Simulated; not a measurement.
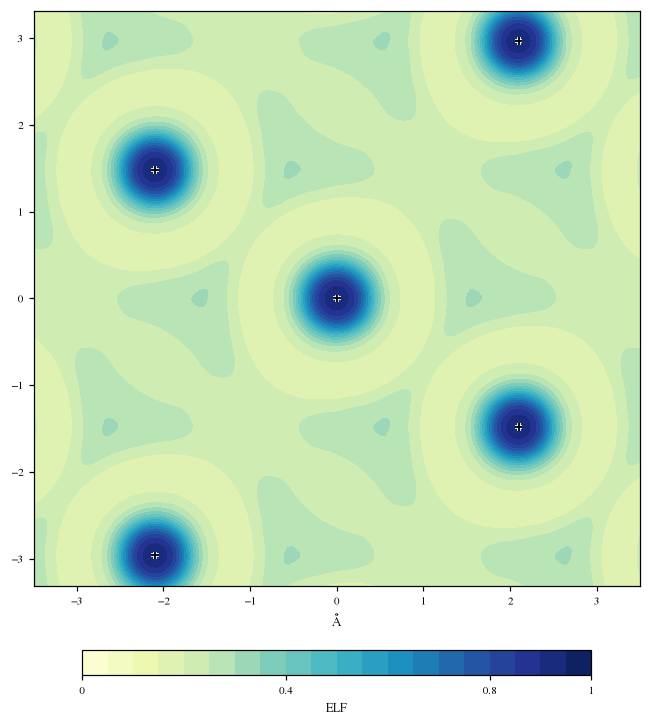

The ELF on a plane through atoms (crosses mark nuclei in the plane).

The calculation used DFT PBE, scalar-relativistic, plane waves, PAW.

Candidates:
A. Mg, a = 3.21 Å, b = 3.21 Å, c = 5.15 Å, α = 90.00°, β = 90.00°, γ = 120.00°. Space group P6₃/mmc; a cell that goes back to a database of computed crystals (as listed there, or changed since), not necessarily the ambient phase.
B. Cu, a = 6.29 Å, b = 6.29 Å, c = 6.29 Å, α = 109.47°, β = 109.47°, γ = 109.47°. Space group Fm-3m; a cell that goes back to a database of computed crystals (as listed there, or changed since), not necessarily the ambient phase; computed without spin polarisation.

Question: Which candidate gave the map?

Answer: Candidate B: Cu on the (100) plane of the calculation cell, which holds Cu. Cu–Cu (2.57 Å): the ELF is about 0.20 at the midpoint; no shared electron pair shows on this line.

Wall times: PBE cell relaxation (2 atoms), 6.6 s on 8 threads; PBE single point (16 atoms), 9.4 s on 4 threads. They ran on Intel Xeon at 2.7 GHz. This isn't a like-for-like benchmark. The hosts were shared with other jobs. The program was a development build.
